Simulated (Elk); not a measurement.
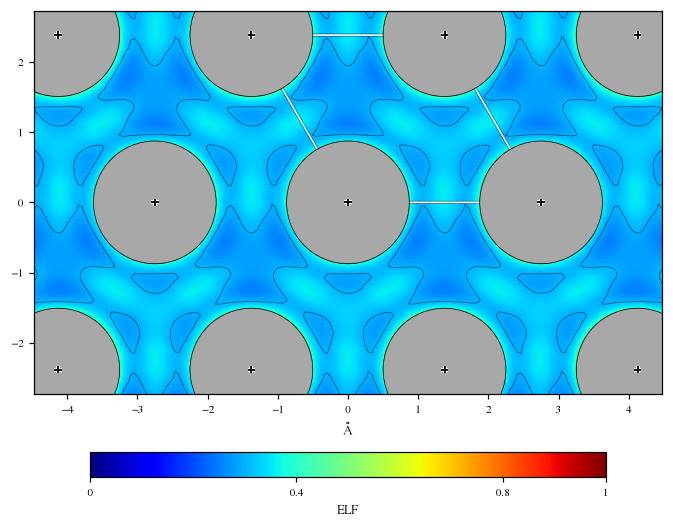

The electron localisation function on a plane through atoms (crosses mark nuclei in the plane; grey discs cover the cores).

The calculation used Kohn-Sham DFT of a periodic cell, PBE, APW+lo converged (Elk).

Candidates:
A. Ir, a = 2.75 Å, b = 2.75 Å, c = 4.46 Å, α = 90.00°, β = 90.00°, γ = 120.00°. Space group P6₃/mmc; a cell that goes back to a database of computed crystals (as listed there, or changed since), not necessarily the ambient phase.
B. AgPd, a = 2.82 Å, b = 2.82 Å, c = 13.90 Å, α = 90.00°, β = 90.00°, γ = 120.00°. Space group R-3m; a cell that goes back to a database of computed crystals (as listed there, or changed since), not necessarily the ambient phase.

### Which system is this?

Candidate A: Ir on the (001) plane of the conventional cell, which holds Ir. Ir–Ir (2.75 Å): the ELF is about 0.35 at the midpoint.

Run times: of two timed runs behind this (PBE single point; inputs of 2 atoms), the shorter took 2.5 min of wall time and the longer 3.8 min, on 2 threads of Arm Neoverse V2. Launch command: `OMP_NUM_THREADS=2 elk`. The hosts were shared, so the times are rough.
